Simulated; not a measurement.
# Energy of Ga2O3 along a shift of atoms along one path

System: Ga2O3 (Cm, 10 atoms in the cell).
Method: DFT PBE, scalar-relativistic, plane waves, PAW, no spin polarisation.

The 5 runs differ only in the geometry, by a shift of atoms along one path in a fixed cell. The shift s is measured from run 3: O9 moves along the Cartesian direction (−0.21, 0.00, 0.98). The structure derives from an entry of the Crystallography Open Database.

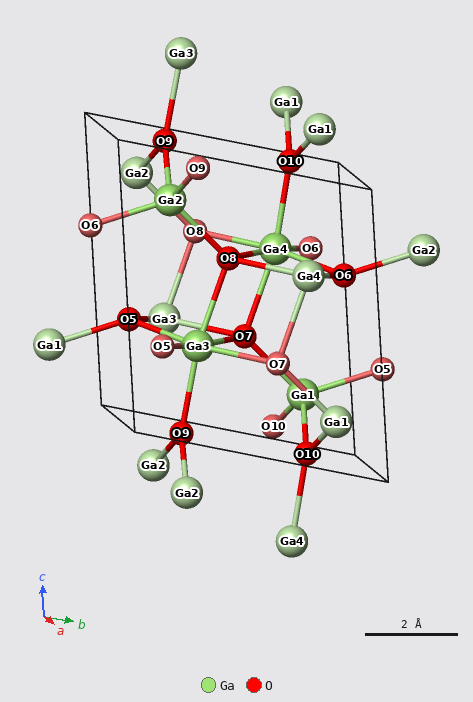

Figure 1. The structure of run 3 (ball-and-stick view of the reduced cell, seen slightly off an axis; neighbours outside the cell are drawn fainter; atoms are numbered from 1 in the order of the input). An atom can appear more than once, as a periodic image.

**Input of run 3**
```yaml
crystal:
  lattice:
    - [6.2274305598, -1.541756525, 0.0114924401]
    - [6.2274305598, 1.541756525, 0.0114924401]
    - [-1.4027234635, 0.0, 5.7076941923]
  atoms:
    - { symbol: Ga, position: [0.0899134338, 0.0899134338, 0.7947233208] }
    - { symbol: Ga, position: [0.9100865662, 0.9100865662, 0.2052766792] }
    - { symbol: Ga, position: [0.6585007301, 0.6585007301, 0.3141978956] }
    - { symbol: Ga, position: [0.3414992699, 0.3414992699, 0.6858021044] }
    - { symbol: O, position: [0.1634883775, 0.1634883775, 0.1092060622] }
    - { symbol: O, position: [0.8365116225, 0.8365116225, 0.8907939378] }
    - { symbol: O, position: [0.173701313, 0.173701313, 0.5643594347] }
    - { symbol: O, position: [0.826298687, 0.826298687, 0.4356405653] }
    - { symbol: O, position: [0.4959073808, 0.4959073808, 0.2498233946] }
    - { symbol: O, position: [0.5039804303, 0.5039804303, 0.7433186392] }
basis:
  ecutwfc: 420
kpoints:
  mp_grid: { grid: [10, 10, 6] }
hamiltonian:
  xc: pbe
scf:
  occupations: { method: gaussian, width: 0.05 }
output:
  forces: true
  stress: true
  eigenvalues: true
```

Command:
```bash
dft run input.yaml --threads 2 --pin off --max-ram 5120MiB --backend cpu --events-out ev --progress --plain --runs-dir out
```

Run 4 differs from it as follows:
```diff
-    - { symbol: O, position: [0.4959073808, 0.4959073808, 0.2498233946] }
+    - { symbol: O, position: [0.4962439476, 0.4962439476, 0.2703972933] }
```

**Results, with one run withheld**

```tsv
run	shift s of O9 (Å)	free energy per atom, from the lowest run given (meV)	pressure (GPa)	gap on the mesh (eV)	force along the path (eV/Å)
1	−0.1600	8.76	0.12	2.01	0.916
2	−0.0800	2.93	0.10	2.02	0.546
3	0.0000	0.00	0.05	2.02	0.185
4	0.1200	?	?	?	?
5	0.2000	5.92	−0.26	1.95	−0.816
```

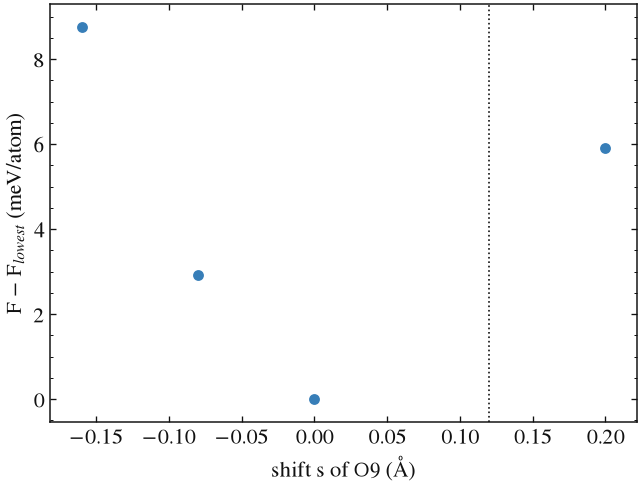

Figure 2. Free energy per atom of the runs given; the dotted line marks run 4.

Fit the runs given and predict run 4.

A quadratic polynomial in the coordinate, fitted to the 4 runs given, misses them by at most 0.03 meV per atom. With x = s + 0.0100, it reads F = 0.21723 − 21.958 x + 233.81 x² (meV per atom). At run 4 it gives 1.31 meV per atom, and the run itself gives 1.15. The slope of the fit gives a force −dF/ds of −0.388 eV/Å along the path (summed over the atoms that move), and the printed forces give −0.386 eV/Å. The fit has its minimum at s = 0.0370 Å. The gap on the mesh lies between 1.95 eV (run 5) and 2.02 eV (run 2); run 4 has 1.99 eV. These are gaps of this functional on this mesh, which can miss the band edges; they aren't the measured gap.

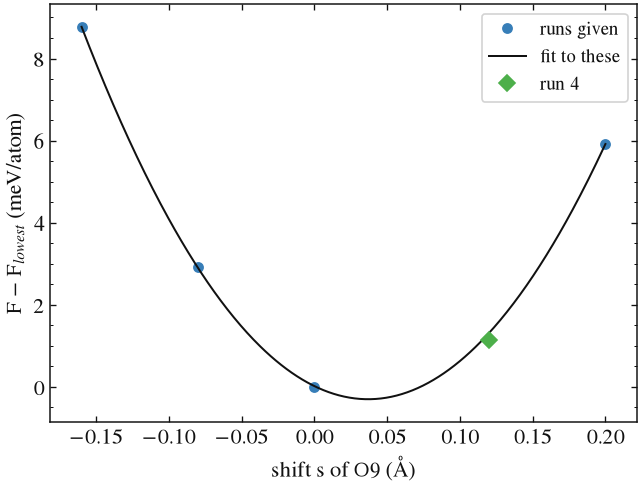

Figure 3. The fit and the withheld run.

**Output, shortened to warnings, some set-up lines, iterations and results (run 4)**
```
Basis set: ecut = 420 eV, 2141 PW (Γ), FFT grids on a1−a2, a2, a3, exchange–correlation on 48×90×80 points (8 copies of the dense FFT grid, shifted against one another)
Symmetry: 2 space group operations
k-points: 172 of 600 (time reversal used)
Initial density: superposition of atomic densities (neutral atoms: chi_scale 0, normalization atom), corrected by the library's trained network
[...]
SCF iter   1: F=—  HF=-18540.102117 eV  |F-HF|=—  |Δ(HF+E_count)|=         —  Δρ=1.13e-3  dr2=4.75e-4  ethr=1.77e-3  ⟨swp⟩=6.0  Hψ=33884  notcnv=0  defer=45
SCF iter   2: F=—  HF=-18540.103364 eV  |F-HF|=—  |Δ(HF+E_count)|=   1.25e-3  Δρ=6.05e-4  dr2=1.56e-4  ethr=5.40e-7  ⟨swp⟩=2.7  Hψ=18789  notcnv=0  defer=223
SCF iter   3: F=—  HF=-18540.103805 eV  |F-HF|=—  |Δ(HF+E_count)|=   4.40e-4  Δρ=1.97e-4  dr2=3.35e-5  ethr=1.77e-7  ⟨swp⟩=2.0  Hψ=16137  notcnv=0  defer=117
SCF iter   4: F=—  HF=-18540.103922 eV  |F-HF|=—  |Δ(HF+E_count)|=   1.17e-4  Δρ=6.25e-5  dr2=4.01e-6  ethr=3.81e-8  ⟨swp⟩=2.0  Hψ=15555  notcnv=0  defer=117
SCF iter   5: F=—  HF=-18540.103924 eV  |F-HF|=—  |Δ(HF+E_count)|=   2.20e-6  Δρ=2.56e-5  dr2=8.45e-7  ethr=4.55e-9  ⟨swp⟩=2.0  Hψ=11614  notcnv=0  defer=117
SCF iter   6: F=—  HF=-18540.103925 eV  |F-HF|=—  |Δ(HF+E_count)|=   5.26e-7  Δρ=1.59e-5  dr2=1.95e-7  ethr=9.60e-10  ⟨swp⟩=2.0  Hψ=16121  notcnv=0  defer=117
SCF iter   7: F=-18540.103925 eV  HF=-18540.103925 eV  |F-HF|=7.45e-9  |Δ(HF+E_count)|=   7.67e-9  Δρ=4.03e-6  dr2=1.20e-8  ethr=1.14e-10  ⟨swp⟩=8.6  Hψ=36162  notcnv=0
SCF 1 converged in 7 iterations: F = -18540.103925 eV  dr2 = 1.20e-8
SCF converged after 7 iterations
Free energy (F): -18540.103925 eV
Harris-Foulkes:  -18540.103925 eV  (|F-HF|=7.45e-9)
Internal energy: -18540.103925 eV  (E = F + TS)
E sigma→0 (E₀):  -18540.103925 eV
Fermi energy:    8.571909 eV
--- Per-component energies (eV) ---
  E_band       = -146.144791
  E_kinetic    = 1514.032020
  E_local      = -9268.854192  (includes V_loc(G=0)·N_el)
  E_nonlocal   = 2020.136850
  E_hartree    = 4149.757750
  E_xc         = -710.574970
  E_vxc        = -787.634514  (∫ρ·V_xc dr)
  E_paw        = -8941.980121  (= ΣΔE_a)
  E_vpaw       = -1923.357137  (= ΣTr[D̂ρ^β])
  E_aug_tail   = 0.014301  (compensation charges beyond the density's cutoff)
  E_ewald      = -7302.635563
  E_smearing   = -0.000000  (= −TS)
  E_closure    = -0.000000  (closes the sum)
  Σ components = -18540.103925   (vs F -18540.103925, Δ=0.00e0)
--- Forces (eV/Å), atoms counted from 1 ---
  atom   1  Ga     0.00134118     0.00000000    -0.08549687
  atom   2  Ga     0.05989011    -0.00000000     0.11469471
  atom   3  Ga    -0.02801023    -0.00000000     0.08126536
  atom   4  Ga     0.01190374     0.00000000    -0.10718602
  atom   5  O     -0.06468098    -0.00000000     0.00173592
  atom   6  O      0.05351509    -0.00000000     0.11238186
  atom   7  O      0.05799520    -0.00000000     0.06195546
  atom   8  O     -0.09581196    -0.00000000     0.01997410
  atom   9  O      0.05215247     0.00000000    -0.38394079
  atom  10  O     -0.04830483    -0.00000000     0.18462183
  max |Σ_I F_I| component: 1.02e-5 eV/Å
--- Stress (GPa, compression-positive) ---
       -0.247377       0.000000      -0.211658
        0.000000      -0.188137      -0.000000
       -0.211661       0.000000       0.096550
  P = ⅓ Tr σ = -0.1130 GPa (-1.130 kbar)
```

Timing: 5 timed runs behind this (PBE single point; inputs of 10 atoms) needed 47 to 49 s of wall time each (median 48 s), on 2 threads of Arm Neoverse V2. The hosts were shared, and the program was a development build.
